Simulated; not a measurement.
Input structure:

```cif
data_structure
_symmetry_space_group_name_H-M 'P 1'
_symmetry_Int_Tables_number 1
_cell_length_a 2.6571
_cell_length_b 2.6571
_cell_length_c 2.6571
_cell_angle_alpha 90.000
_cell_angle_beta 90.000
_cell_angle_gamma 90.000
_cell_volume 18.76
loop_
_atom_site_label
_atom_site_type_symbol
_atom_site_fract_x
_atom_site_fract_y
_atom_site_fract_z
_atom_site_occupancy
Be1 Be 0.00000 0.00000 0.00000 1
Co1 Co 0.50000 0.50000 0.50000 1
```

Characterise the structure given above.

Answer. Formula: BeCo. Its lattice is primitive cubic, its space group Pm-3m (No. 221). In terms of structure types, this is caesium chloride (CsCl, B2) type. In the cell are 1 Be, 1 Co, which makes 1 formula unit. Each Be atom has eight Co in a cubic arrangement at 2.30 Å around it. The neighbours of Co are eight Be in a cubic arrangement at 2.30 Å. Some metal-metal contacts may not be counted. The bonds build a three-dimensional framework.

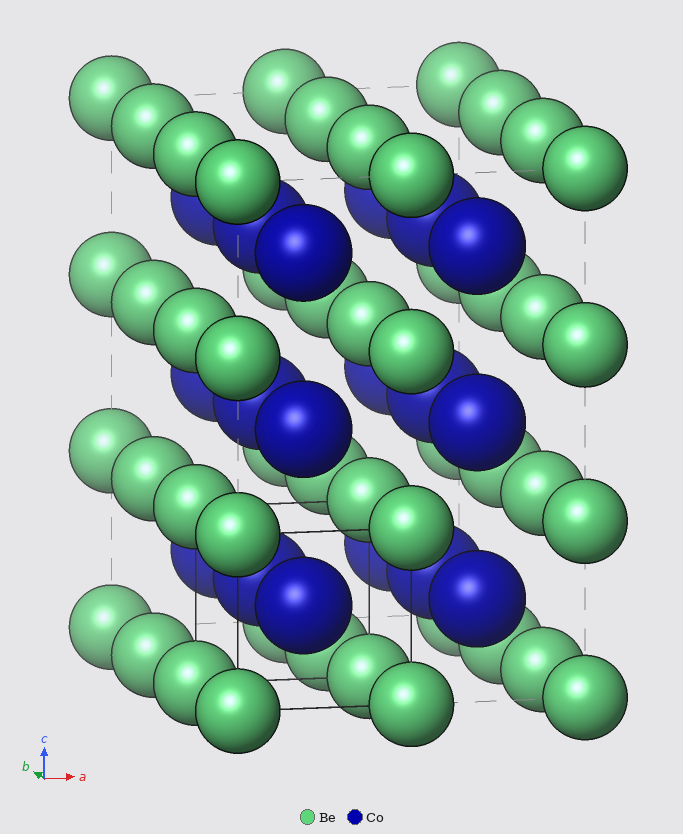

A spheres-only rendering, viewed slightly off an axis. The solid frame is a single conventional unit cell within a 2×3×3 block. Colours: beryllium green, cobalt blue.

The structure was taken from a structure as deposited in the Crystallography Open Database. The cell was then strained or its atoms displaced on purpose. An electronic-structure calculation with the program was run on it.

At this level of theory the cell isn't at rest (stretched, at -12 GPa), so its distances can differ from those at equilibrium, the more so the softer the solid.

The run behind this (2 atoms in its input) took 9 s of wall time on one thread (processor not recorded). The program was a development build.
